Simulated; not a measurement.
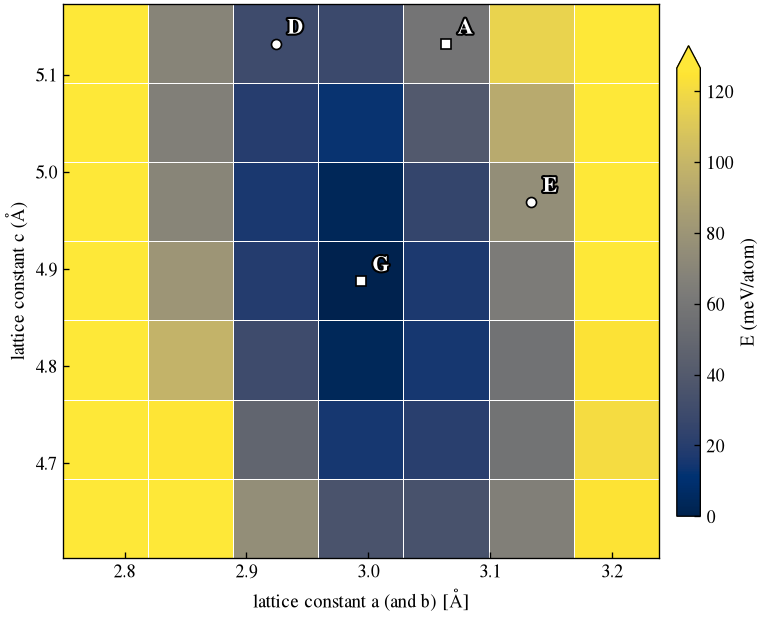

Ti₂O (P-3m1, No. 164; 3 atoms in the cell). The energy is mapped over the lattice constants a and c of the conventional cell. First axis: lattice constant a (and b). Second axis: lattice constant c. Nothing is relaxed (fractional coordinates fixed). The grid has 7 × 7 points. Energies are in meV/atom, from the lowest grid point. The runs have no spin polarisation; a magnetic state may lie lower. All numbers below come from an electronic-structure code, DFT PBE+U, scalar-relativistic, plane waves, PAW. Settings: cutoff 520 eV, k-mesh 15×15×8 in the order of the run's cell vectors, gaussian smearing 0.15 eV, U_eff Ti 4 eV, no spin polarisation.

The picture shows one coloured cell a grid point, one colour for all values above the top of the scale, lettered points.

Is E the lowest point of the computed grid?

Answer. No. E lies 75 meV/atom above the lowest grid point, which is at lattice constant a (and b) = 2.994 Å, lattice constant c = 4.887 Å.

What kind of point is each of E, G: minimum, saddle, maximum or slope?

Answer. E: on a slope; G: minimum. (In these two coordinates alone; a stationary point may lie a little off the grid point.)

PAW datasets: the set soft_1.

Timing: the run behind this (3 atoms in its input) took 13 min of wall time on 2 threads of Arm Neoverse N1. The command was `dft run input.yaml --threads 2 --pin off --max-ram 4096MiB --backend cpu --events-out ev --progress --plain --runs-dir out`. The host was shared with other jobs. The program was a development build.
